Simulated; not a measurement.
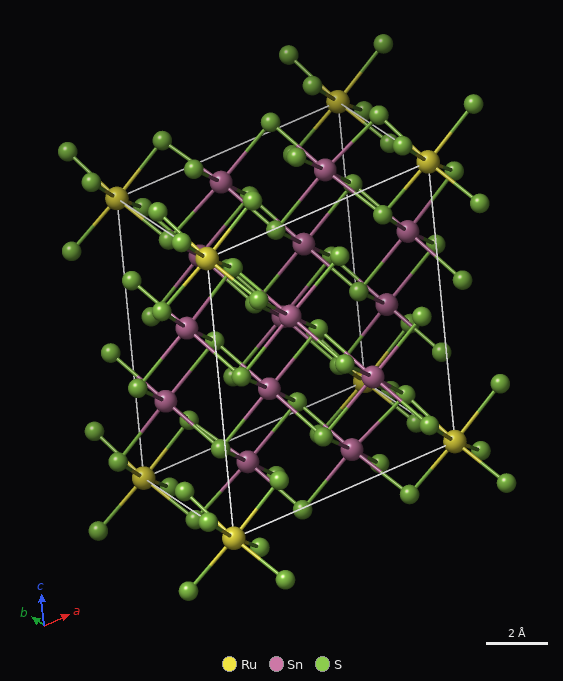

The figure gives a ball-and-stick picture of the atoms, viewed slightly off an axis. Thin lines show the simulation cell, with boundary atoms drawn in all their periodic places. A few atoms beyond the faces are included. Cell: a = 9.368 Å, b = 9.368 Å, c = 9.368 Å, α = 72.73°, β = 72.73°, γ = 72.73°.

Notes on the structure:

It has the composition Sn$_{8}$RuS$_{18}$. It has 27 atoms to the cell (8 Sn, 1 Ru, 18 S). The neighbours of Ru are six S in an octahedral arrangement at about 2.3 to 2.5 Å. The neighbours of Sn are six S in an octahedral arrangement at about 2.6 Å. The bonds build Sn8RuS18 layers parallel to (111).

It goes back to a structure listed in the Materials Project, repeated into a supercell with a point defect put in. The atoms were relaxed in a fixed cell with the program, DFT PBE, scalar-relativistic, plane waves, PAW.

Timing: the PBE relaxation behind this (27 atoms in its input) took 17 min of wall time on 4 threads of Intel Xeon at 2.5 GHz (Skylake/Cascade Lake), with a peak memory of 2.5 GiB. The host was shared, so the time is rough. The program was a development build.
